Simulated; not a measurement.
**MgS: density, localisation and related maps**

```yaml
crystal:
  lattice:
    - [5.55057, 0.00000, 0.00000]
    - [0.00000, 0.00000, -5.55057]
    - [0.00000, 5.55057, 0.00000]
  atoms:
    - { symbol: S, position: [0.25000, 0.75000, 0.25000] }
    - { symbol: S, position: [0.75000, 0.75000, 0.75000] }
    - { symbol: S, position: [0.75000, 0.25000, 0.25000] }
    - { symbol: S, position: [0.25000, 0.25000, 0.75000] }
    - { symbol: Mg, position: [0.50000, 0.50000, 0.00000] }
    - { symbol: Mg, position: [0.00000, 0.50000, 0.50000] }
    - { symbol: Mg, position: [0.00000, 0.00000, 0.00000] }
    - { symbol: Mg, position: [0.50000, 0.00000, 0.50000] }
```

Space group F-43m; a cell that goes back to a database of computed crystals (as listed there, or changed since), not necessarily the ambient phase; computed pressure about 4 GPa in this cell.

Computed with Kohn-Sham DFT of a periodic cell, PBE0, built-in PAW.

In a PAW calculation such maps are meaningful between the atoms, not at the nuclei.

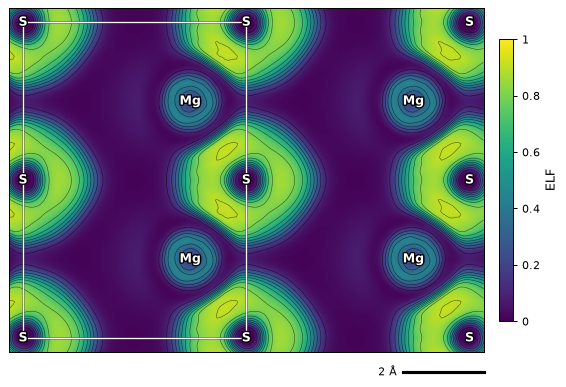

Figure 1. Electron localisation function on the (110) plane of the conventional cell.

**What do the fields say about this system?**

- Atoms in the plane: S and Mg.
- Mg–S (2.40 Å): the ELF peaks at about 0.90 in the valence shell of S, 0.9 Å from its nucleus, and falls to about 0.05 next to Mg; an ionic contact with no shared pair.

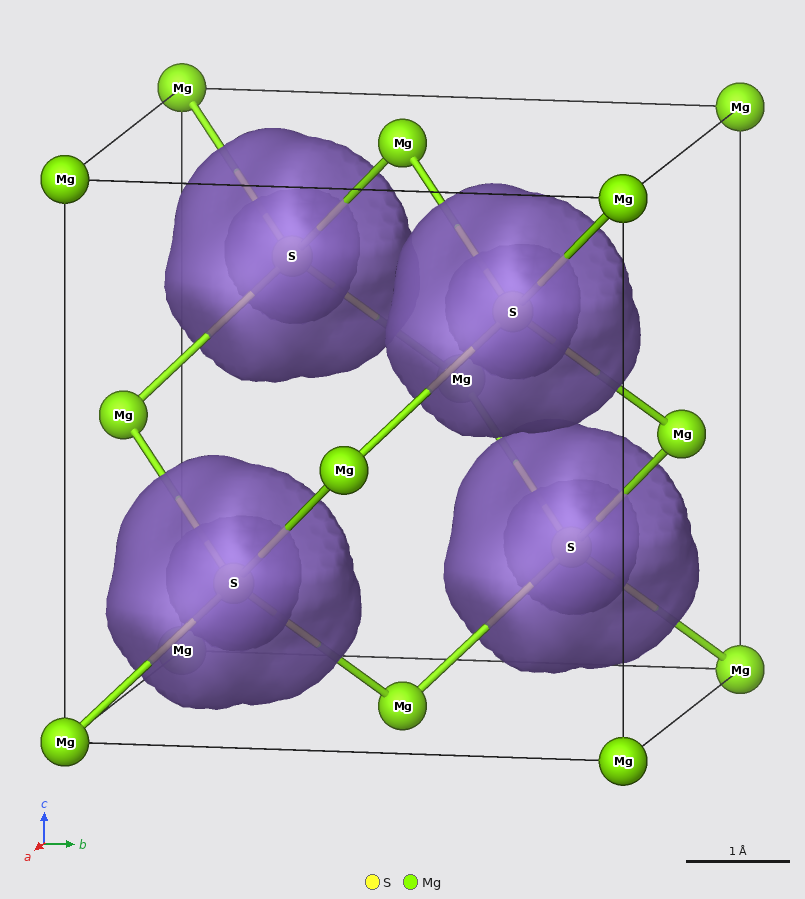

Figure 2. Isosurface of the ELF at 0.8 (purple), seen slightly off an axis. Core shells and regions of very low density are left out. Sticks mark near contacts.

**What do the ELF domains correspond to?**

The surface consists of four regions wrapped around S (the valence shell of each), counted in one cell of 8 atoms. Regions shared between cells count once.

**Does the calculation give a band gap?**

It is gapped, with a Kohn–Sham gap of 5.5 eV at the computed k-points, an upper bound to the gap of this method.

Time and hardware: the PBE0 single point behind this (2 atoms in its input) needed 7.5 s (wall time) on 2 threads of Intel Xeon Platinum 8375C (Ice Lake), with a peak memory of 0.57 GiB. Command: `dft run input.yaml --threads 2 --pin off --max-ram 5632MiB --backend cpu --events-out ev --progress --plain --runs-dir out`. The host was shared with other jobs. The program was a development build.
